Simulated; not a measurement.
**CrI2: single-point calculation (part 1 of 3)**

CrI2 (C2/m, 3 atoms in the cell), computed with DFT, PBEsol+U, PAW with the program's default frozen-core files, scalar-relativistic, Ueff = 3 eV on Cr d, spin-polarised.

The structure derives from a Materials Project entry. It belongs to a series of runs on one base structure; here: U = 3 eV on Cr d, PAW files. Figures and captions count atoms from 1; the log counts them from 0 in places.

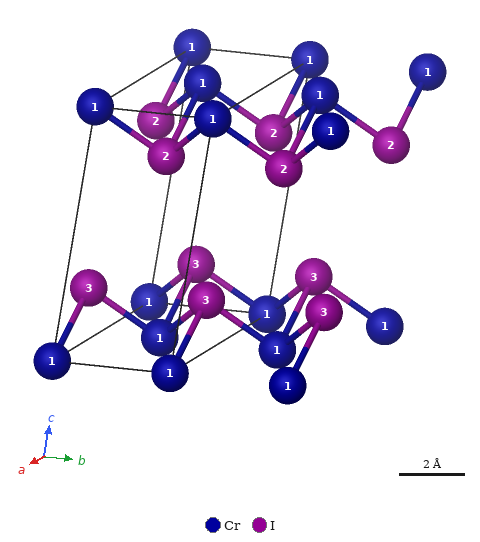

**Figure 1.** The structure as given in the input (ball-and-stick view of the cell 2 times as large as that of the calculation, set on its symmetry axes, repeated 1 × 2 × 1, seen slightly off an axis; atoms are numbered from 1 in the order of the input). An atom can appear more than once, as a periodic image.

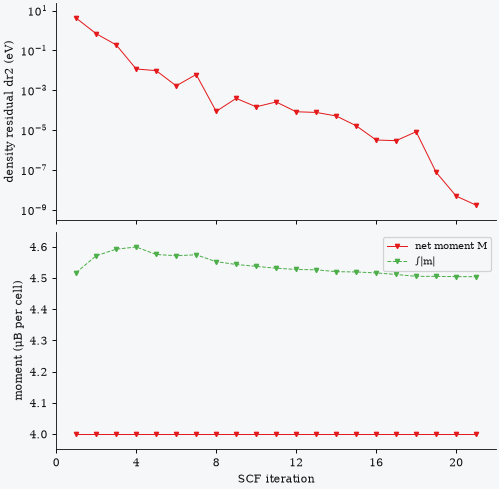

**Figure 2.** Convergence of the self-consistent field: density residual dr2 and magnetic moment against the SCF iteration. The residual falls unevenly and jumps up by a factor of two or more 3 times on the way down. The net moment stays at 4.0 μB per cell.

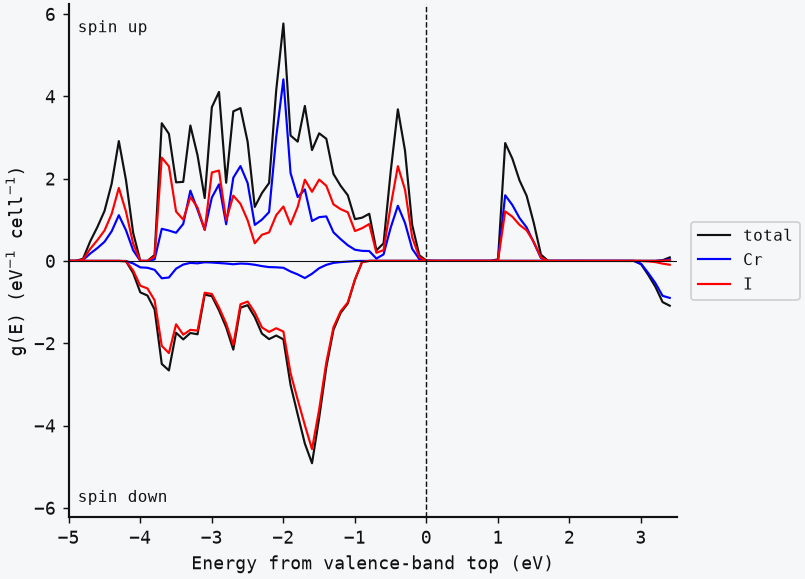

**Figure 3.** Density of states (projected on Löwdin-orthogonalised atomic shells), with energies from the valence-band top. There is a gap of 1.03 eV on the k-point mesh.

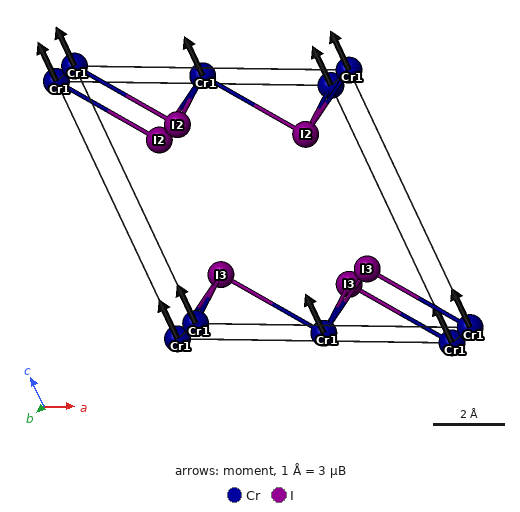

**Figure 4.** Magnetic moments of the sites as black arrows (ball-and-stick view of the cell 2 times as large as that of the calculation, set on its symmetry axes, seen at an oblique angle; atoms are numbered from 1 in the order of the input); small moments hardly show. The run is collinear, so the axis drawn is arbitrary. Site moments: Cr1 (3.75 μB); I2, I3 (−0.08 μB). They are counted near the atoms and needn't add up to the moment of the cell.

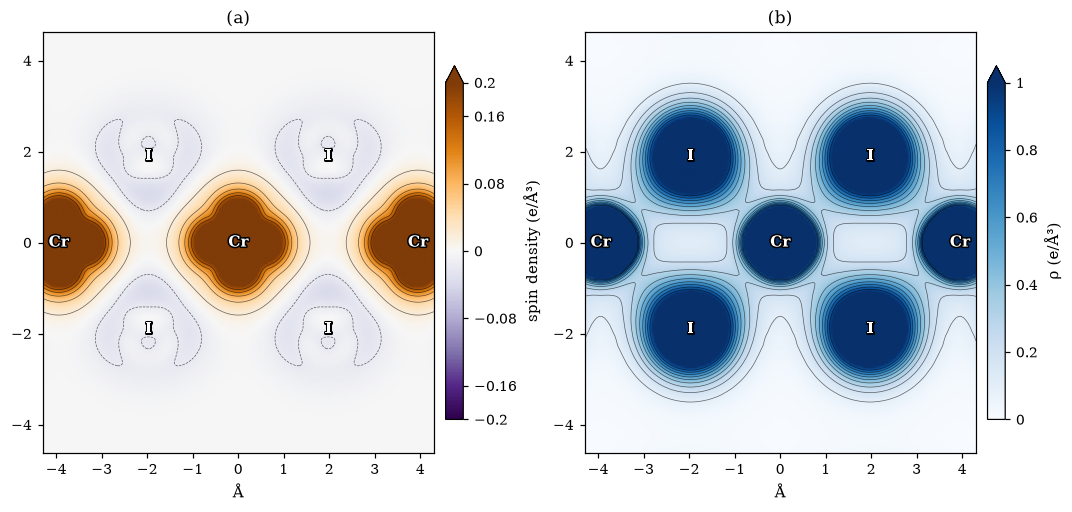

**Figure 5.** (a) spin density; (b) valence pseudo-density on the (101̄) plane of the conventional cell. Cr–I (2.74 Å): the density is about 0.37 e/Å³ at the midpoint, with its minimum of 0.3 e/Å³ about 1.2 Å from Cr. Away from the nuclei the density in this plane falls to 0.003 e/Å³ at its lowest. The cell of the calculation (3 atoms) carries 4.0 μB net. Core electrons are frozen (PAW), so the fields are smoothed inside the atomic spheres.

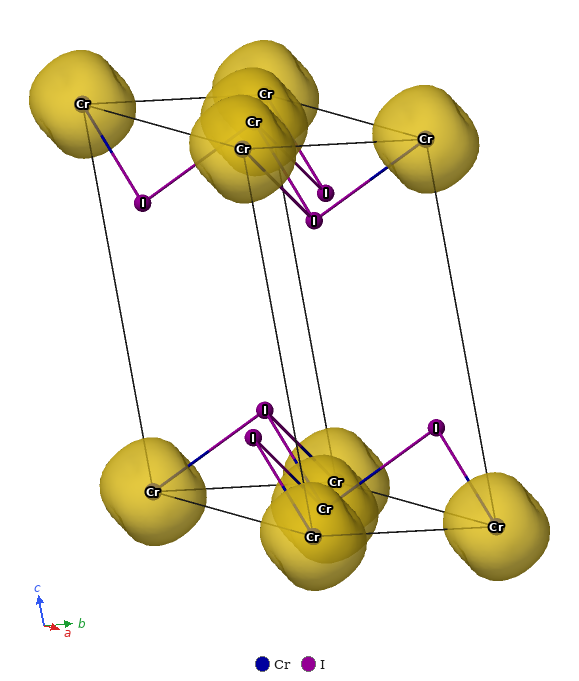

**Figure 6.** Isosurface of the spin density at +0.15 e/Å³ (yellow), seen slightly off an axis. Sticks mark near contacts. The outline is the cell set on symmetry axes. The cell of the calculation (3 atoms) carries 4.0 μB net.

The input that produced these results follows, with the program's output.

The input
```yaml
crystal:
  lattice:
    - [3.935452, -1.973483, 0.0]
    - [3.935452, 1.973483, 0.0]
    - [-3.472495, 0.0, 7.313896]
  atoms:
    - { symbol: Cr, position: [0.0, 0.0, 0.0], spin: 3.0 }
    - { symbol: I, position: [0.276363, 0.276363, 0.776738] }
    - { symbol: I, position: [0.723637, 0.723637, 0.223262] }
magnetization:
  spin_polarized: true
kpoints:
  mp_grid: { grid: [6, 6, 3] }
scf:
  occupations: { method: fermi_dirac, width: 0.02 }
hamiltonian:
  xc: pbesol
  pseudopotentials: { kind: paw }
  hubbard: { sites: [{ species: Cr, l: d, u_eff: 3 }] }
output:
  forces: true
  stress: true
  eigenvalues: true
  hubbard: { sites: [{ species: Cr, l: d }] }
  populations: true
  dos: { projected: true, de: 0.1, e_range: [-10, 8] }
  write_density: true
  write_potential: true
  elf: true
  volumetric_format: npy
```

Command:
```bash
dft run input.yaml --threads 2 --pin off --max-ram 6144MiB --backend cpu --events-out ev --progress --plain --runs-dir out
```

Log
```
Cr: projections on atomic orbitals take those of the free atom [Ne] 3s2 3p6 3d5 4s1, of charge +0.00 (hamiltonian.pseudopotentials.projection_atoms); the dataset's partial waves leave at most 7.0e-7 of an orbital's norm unspanned inside its sphere
I: projections on atomic orbitals take those of the free atom [Kr] 4d10 5s2 5p5, of charge +0.00 (hamiltonian.pseudopotentials.projection_atoms); the dataset's partial waves leave at most 9.4e-6 of an orbital's norm unspanned inside its sphere
Engine: dft, aarch64-unknown-linux-gnu
Pseudopotentials: kind: paw
Pseudopotential: Cr, paw, valence charge 14, recommended cutoff 420 eV (normal), Cr.paw
Pseudopotential: I, paw, valence charge 17, recommended cutoff 420 eV (normal), I.paw
Functional definition: PBEsol
  exchange = pbesol_x
  correlation = pbesol_c
Crystal: 3 atoms, lattice volume = 113.607 Å³
Basis set: ecut = 420 eV, 2221 PW (Γ), exchange–correlation on 60×60×120 points (8 copies of the dense FFT grid, shifted against one another)
Bands: 31, of which v1, the nominal top of the filled ones, is band 24 counted from 1 (23 counted from 0)
Symmetry: 4 space group operations
Space group: C2/m (ITA 12), of the structure as read, at distance tolerance 4.8e-5 Å
Magnetic group: BNS 12.58 (UNI 65), of the structure as read, at distance tolerance 4.8e-5 Å
k-points: 34 of 108
Non-local potential: Cr, projectors of the file, l = 0: 3, l = 1: 2, l = 2: 3, l = 3: 1
Non-local potential: I, projectors of the file, l = 0: 2, l = 1: 2, l = 2: 2, l = 3: 2
PAW form: soft (Blöchl's): semilocal exchange-correlation on the pseudo side does not see the compensation charge
PAW frozen core: Cr, regenerated for the run's functional, and the local potential with it (the file was generated under x = pbe(κ = 0.804, μ = 0.2195149727645171), c = pbe(β = 0.06672455060314922))
PAW frozen core: I, regenerated for the run's functional, and the local potential with it (the file was generated under x = pbe(κ = 0.804, μ = 0.2195149727645171), c = pbe(β = 0.06672455060314922))
PAW one-centre angular grid: Cr, 590 points (default); XC on 64 Gauss nodes
PAW one-centre angular grid: I, 590 points (default); XC on 64 Gauss nodes
Initial density: superposition of atomic densities (chi_scale 0.1, normalization cell, long waves kept (reshape's long-wave potential 0.13 eV rms))
Starting moments: Σ|m| = 3 μB on 1 of 3 sites
Initial wavefunctions: pseudopotential atomic-orbital guess
Functional: x = pbesol(κ = 0.804, μ = 0.12345679012345678), c = pbesol(β = 0.046)
```

Timing: the run behind this (3 atoms in its input) needed 17 s on 2 threads of Arm Neoverse V2, with a peak memory of 0.58 GiB. The host was shared with other jobs. The program was a development build.
